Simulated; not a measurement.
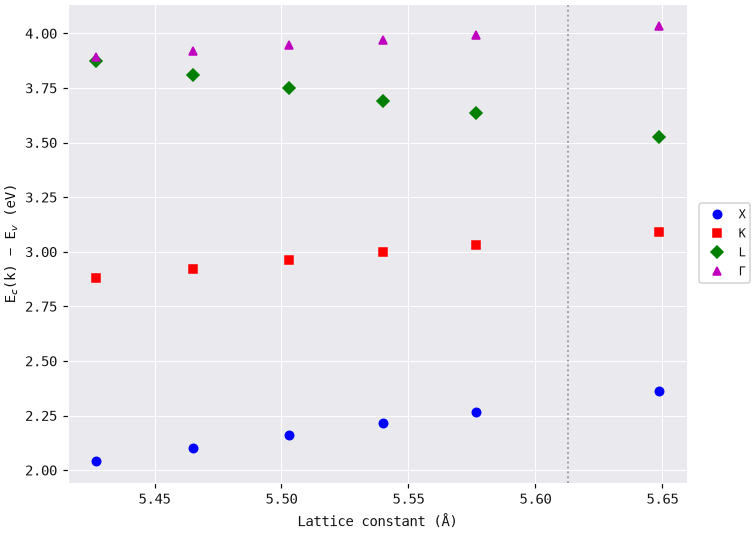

Lowest conduction level at each named k point, counted from the valence-band top at Γ. One run is left out (dotted line).

System: zincblende BeTe, space group F-43m (No. 216), 2 atoms in the primitive cell. The cell is scaled uniformly. Method: r2SCAN, all-electron LAPW, no spin polarisation, no spin-orbit coupling, 8×8×8 k mesh.

| cell | X (eV) | K (eV) | L (eV) | Γ (eV) | pressure (GPa) |
| --- | --- | --- | --- | --- | --- |
| a = 5.427 Å | 2.04 | 2.88 | 3.87 | 3.89 | 9.5 |
| a = 5.465 Å | 2.10 | 2.92 | 3.81 | 3.92 | 7.6 |
| a = 5.503 Å | 2.16 | 2.96 | 3.75 | 3.95 | 5.8 |
| a = 5.540 Å | 2.22 | 3.00 | 3.69 | 3.97 | 4.2 |
| a = 5.577 Å | 2.27 | 3.03 | 3.63 | 4.00 | 2.8 |
| a = 5.649 Å | 2.36 | 3.09 | 3.52 | 4.04 | 0.3 |

What does the missing run, at a = 5.613 Å, give?

Fits through the other points against the logarithm of the volume give 2.32 eV at X, 3.06 eV at K, 3.58 eV at L and 4.02 eV at Γ (straight lines). The run itself gives 2.32, 3.06, 3.58 and 4.02 eV, within 0.01 eV of the estimates.

Spin-orbit coupling is left out, which matters for Te. LDA, GGA and most meta-GGA functionals understate gaps.

Wall-clock times with 2 atoms in the input: r2SCAN single point (6 runs), 8.1 to 9 s each on one thread of Arm Neoverse V2; r2SCAN band structure, 12 s on one thread of Arm Neoverse V1. The times give a sense of scale, and aren't a controlled comparison. The hosts were shared, so the times are rough. The program was a development build.
